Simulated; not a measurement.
The compound is CaSi₂ (space group R-3m, No. 166), taken as the end point of a relaxation with DFT PBEsol, scalar-relativistic, plane waves, PAW.

```
Ca Si
1.0
     3.80959    0.00000    0.00000
    -1.90480    3.29920    0.00000
     0.00000    0.00000   15.65942
Ca Si
3 6
Direct
  0.00000 0.00000 0.00000
  0.66667 0.33333 0.33333
  0.33333 0.66667 0.66667
  0.00000 0.00000 0.80241
  0.33333 0.66667 0.86426
  0.66667 0.33333 0.13574
  0.00000 0.00000 0.19759
  0.33333 0.66667 0.46908
  0.66667 0.33333 0.53092
```

Bonds are taken as Si–Si below 2.7 Å; Ca is left out of the net, as the electropositive filling of the structure; no other contact counts. Simplification: prune 0- and 1-connected atoms, fold 2-connected ones into links.

Derive the underlying net.

The result is a uninodal 3-connected, two-periodic (layers) net: Si is a 3-connected node. It is the hcb net, known from graphene. The layers lie parallel to (001).

```json
{"node": "Si", "links": "3", "point symbol": "6³", "coordination sequence": "3 6 9 12 15 18 21 24"}
```

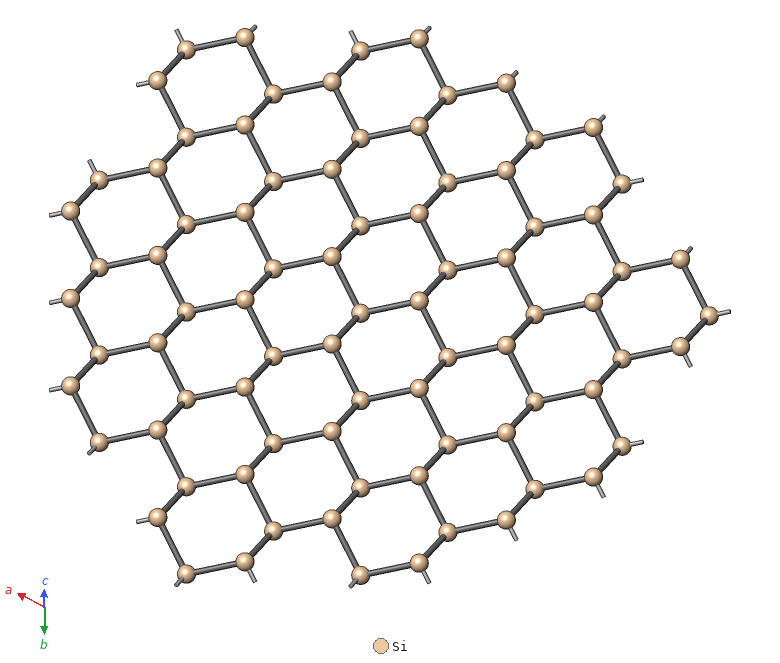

Nodes are coloured by element. One layer is drawn. Edges to nodes outside the piece are drawn as stubs.

Run time: the PBEsol cell relaxation behind this (3 atoms in its input) needed 18 s on one thread of Intel Xeon 6975P-C (Granite Rapids), with a peak memory of 0.56 GiB. The command was `dft run input.yaml --threads 1 --pin off --max-ram 4096MiB --backend cpu --events-out ev --progress --plain --runs-dir out`. The host was shared, so the time is rough. The program was a development build.
